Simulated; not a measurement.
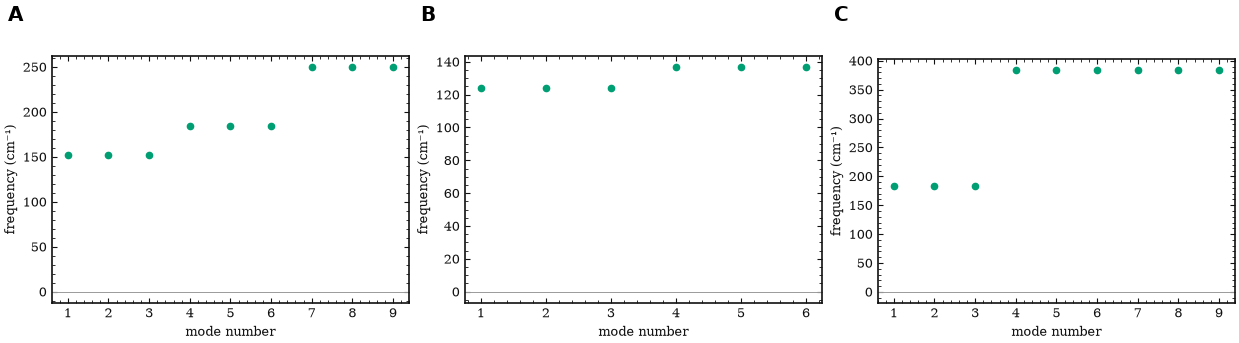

Each panel shows the zone-centre optical phonon frequencies (the three acoustic modes are left out) for one of these solids: Cu₃Pd, Pm-3m (No. 221), 12.2 Å³/atom; Li₃Au, Fm-3m (No. 225), 14.7 Å³/atom; Sn₂Pt, Fm-3m (No. 225), 22.9 Å³/atom.

How it was computed, with an electronic-structure code: harmonic phonon frequencies at the zone centre with atoms at rest in the given cell, without the long-range term of polar modes, the three translations left out, imaginary frequencies are negative; plane waves with PAW datasets, Γ-centred k mesh. Level: PBEsol, no spin polarisation.

Match the panels to the solids.

A is Cu₃Pd (modes from 152.5 to 249.7 cm⁻¹); B is Sn₂Pt (modes from 123.9 to 136.7 cm⁻¹); C is Li₃Au (modes from 182.5 to 383.3 cm⁻¹).

For Cu₃Pd, limits of the calculation: metal sensitive to the k mesh.

For Li₃Au, limits of the calculation: metal sensitive to the k mesh.

For Sn₂Pt, limits of the calculation: metal sensitive to the k mesh.

Cost: 3 timed runs behind this (PBEsol phonon) needed 67 s to 12 min of wall time each, on one thread of Arm Neoverse V1 or Arm Neoverse V2. The hosts were shared, so the times are rough. The program was a development build.
